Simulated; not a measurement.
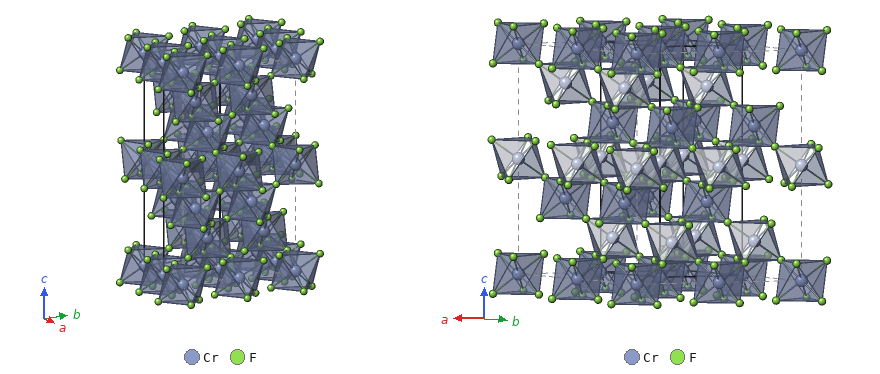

Polyhedra are drawn about Cr (bonds: Cr–F below 2.1 Å); other atoms are plain spheres. Two views of the same piece.

System CrF3 (space group R-3c, No. 167); source of the atomic positions: the input geometry of an electronic-structure calculation (not necessarily at equilibrium).

Sharing among the drawn polyhedra:

| site | polyhedron | corner-sharing neighbours | edge-sharing | face-sharing | bond (Å) |
| --- | --- | --- | --- | --- | --- |
| Cr | CrF6 octahedron | 6 | 0 | 0 | 1.90 |

They form a three-dimensional framework of corner-sharing octahedra.

The run behind this (8 atoms in its input) took 13 s of wall time on 2 threads (processor not recorded). The program was a development build.
